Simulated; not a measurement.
# Geometry relaxation, with input and output: Si$_{16}$S (part 1 of 6)

System: Si$_{16}$S (slab, 17 atoms in the cell).
Method: DFT PBE, scalar-relativistic, plane waves, PAW, PAW set soft_1, spin-polarised.

The structure derives from a Materials Project entry. The input holds or restrains some coordinates. Figures and captions count atoms from 1; the log counts them from 0 in places.

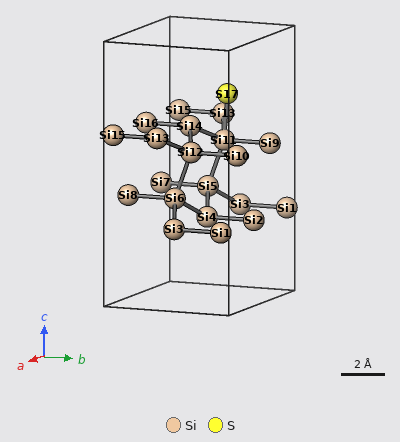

The starting structure (ball-and-stick view of the cell of the calculation, with the vacuum cut short, seen slightly off an axis; atoms are numbered from 1 in the order of the input). An atom can appear more than once, as a periodic image. Near neighbours in the periodic cell (some may lie outside the picture): Si has 3 Si at 2.24 to 2.38 Å; Si has 4 Si at 2.31 to 2.38 Å; Si has 1 S at 2.21 Å and 4 Si at 2.31 to 2.38 Å; S has 1 Si at 2.21 Å.

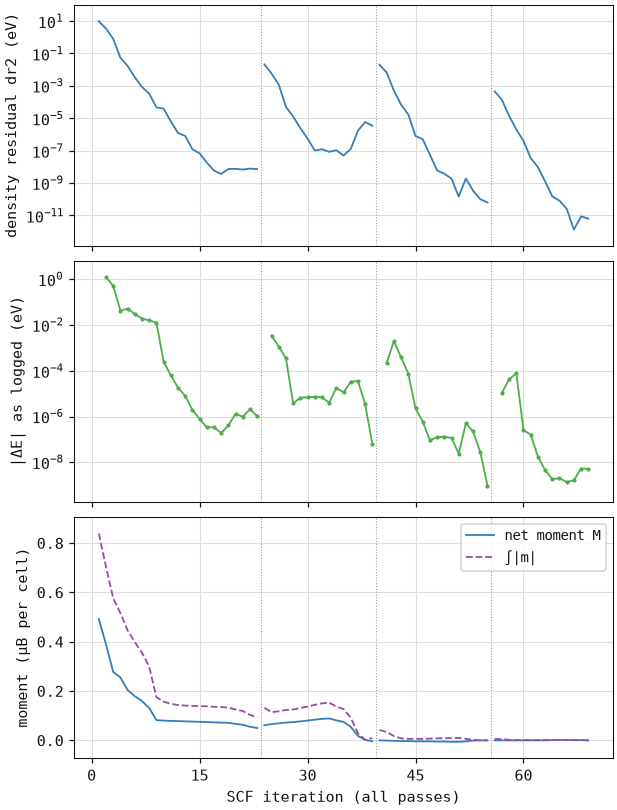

Convergence of the self-consistent field: density residual dr2, size of the energy change and magnetic moment against the SCF iteration. The dotted lines part the SCF passes of the relaxation: geometry steps, rejected trials and re-solves on a re-selected basis. The passes take 23, 16, 16 and 14 iterations. The net moment goes from 0.5 to 0.0 μB per cell, and ∫|m| falls to zero.

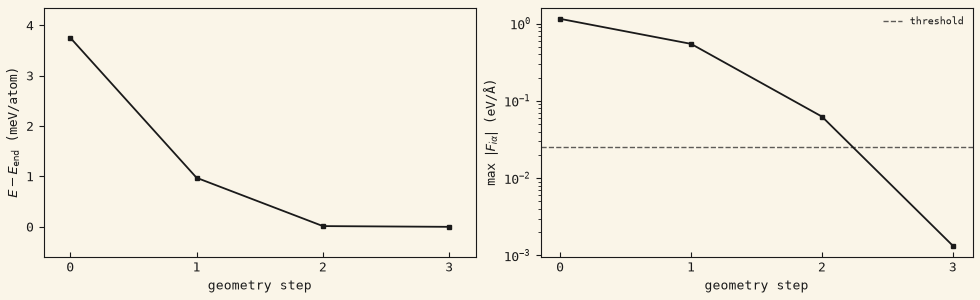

Progress of the restrained relaxation, step by step (the first geometry is step 0 here and step 1 in the log).

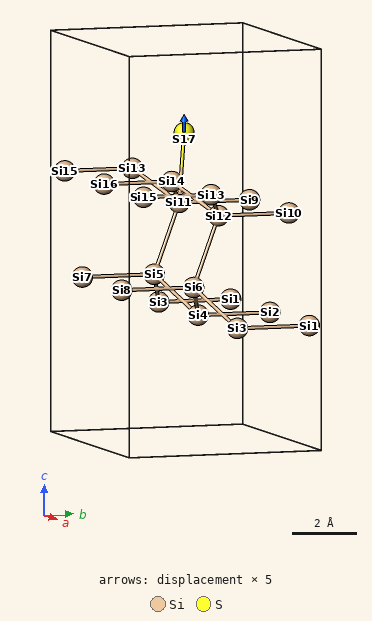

The starting structure with the displacements as blue arrows, magnified 5 times (ball-and-stick view of the cell of the calculation, with the vacuum cut short, seen slightly off an axis). S17 moves most: 0.12 Å. Si stays in place. The cell stays as it was. Distances before and after: Si11–S17 2.208 → 2.328 Å. Over 3 geometry steps the energy falls by 3.8 meV per atom. The largest force component left free by the constraints goes from 1.2 to 0.0013 eV/Å. (Atoms are counted from 1 in the order of the input.)

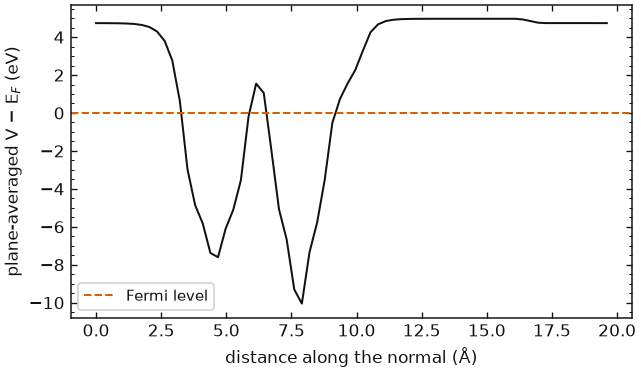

Plane average of the electrostatic potential energy of an electron across the cell, from the Fermi level. The vacuum level lies 4.97 eV above the Fermi level on the upper side and 4.74 eV on the lower.

The input and output of the run follow.

Input:
```yaml
crystal:
  lattice:
    - [7.7021643869, 0.0, 0.0]
    - [0.0, 6.3646811531, 0.0]
    - [0.0, 0.0, 19.7525435111]
  atoms:
    - { symbol: Si, position: [0.0, 0.9370679262, 0.2025055658] }
    - { symbol: Si, position: [0.5, 0.9370679262, 0.2025055658] }
    - { symbol: Si, position: [0.0, 0.5629320738, 0.2025055658] }
    - { symbol: Si, position: [0.5, 0.5629320738, 0.2025055658] }
    - { symbol: Si, position: [0.25, 0.4370679262, 0.258787516] }
    - { symbol: Si, position: [0.75, 0.4370679262, 0.258787516] }
    - { symbol: Si, position: [0.25, 0.0629320738, 0.258787516] }
    - { symbol: Si, position: [0.75, 0.0629320738, 0.258787516] }
    - { symbol: Si, position: [0.25, 0.9333044689, 0.3720589473] }
    - { symbol: Si, position: [0.75, 0.9333044689, 0.3720589473] }
    - { symbol: Si, position: [0.25, 0.5666955311, 0.3720589473] }
    - { symbol: Si, position: [0.75, 0.5666955311, 0.3720589473] }
    - { symbol: Si, position: [0.0, 0.4259907554, 0.4177964983] }
    - { symbol: Si, position: [0.5, 0.4259907554, 0.4177964983] }
    - { symbol: Si, position: [0.0, 0.0740092446, 0.4177964983] }
    - { symbol: Si, position: [0.5, 0.0740092446, 0.4177964983] }
    - { symbol: S, position: [0.25, 0.592657422, 0.4835524272], spin: 2.0 }
basis:
  ecutwfc: 420
kpoints:
  mp_grid: { grid: [4, 4, 1] }
hamiltonian:
  xc: pbe
  pseudopotentials: { kind: paw, paw: { folder: soft_1 } }
scf:
  occupations: { method: gaussian, width: 0.05 }
output:
  forces: true
  eigenvalues: true
  populations: true
magnetization:
  spin_polarized: true
relax:
  adjacent_minimum: "off"
  f_tol: 0.025
  max_steps: 16
  constraints:
    - { sites: [0, 1, 2, 3, 4, 5, 6, 7, 8, 9, 10, 11, 12, 13, 14, 15] }
    - { sites: [16], fix: xy }
efield:
  axis: 3
  dipole_correction: true
  ramp_width: 0.04
```

Launch command:
```bash
dft run input.yaml --threads 4 --pin off --max-ram 12288MiB --backend cpu --events-out ev --progress --plain --runs-dir out
```

Log:
```
Engine: dft, aarch64-unknown-linux-gnu
Pseudopotentials: kind: paw
Pseudopotential: Si, paw, valence charge 4, recommended cutoff 420 eV (normal), [file]
Pseudopotential: S, paw, valence charge 6, recommended cutoff 420 eV (normal), [file]
Functional definition: PBE
  parameter kappa = 0.804
  parameter beta = 0.06672455060314922
  exchange = pbe_x(kappa = kappa, mu = beta*pi^2/3)
  correlation = pbe_c(beta = beta)
Crystal: 17 atoms, lattice volume = 968.306 Å³
Basis set: ecut = 420 eV, 18943 PW (Γ), exchange–correlation on 108×90×270 points (8 copies of the dense FFT grid, shifted against one another)
Bands: 53, of which v1, the nominal top of the filled ones, is band 35 counted from 1 (34 counted from 0)
Symmetry: 2 space group operations
k-points: 9 of 16 (time reversal used)
Non-local potential: Si, projectors of the file, l = 0: 2, l = 1: 2, l = 2: 1
Non-local potential: S, projectors of the file, l = 0: 2, l = 1: 2, l = 2: 1
PAW form: soft (Blöchl's): semilocal exchange-correlation on the pseudo side does not see the compensation charge
PAW one-centre angular grid: Si, 110 points (default); XC on 64 Gauss nodes
PAW one-centre angular grid: S, 110 points (default); XC on 64 Gauss nodes
Initial density: superposition of atomic densities (neutral atoms: chi_scale 0, normalization atom)
Starting moments: Σ|m| = 2 μB on 1 of 17 sites
Initial wavefunctions: pseudopotential atomic-orbital guess
Functional: x = pbe(κ = 0.804, μ = 0.2195149727645171), c = pbe(β = 0.06672455060314922)
```

A run of the PBE relaxation behind this (17 atoms in its input) took 62 s of wall time on 4 threads of AMD EPYC 9R45 (Zen 5), with a peak memory of 1.9 GiB. The host was shared with other jobs. The program was a development build.
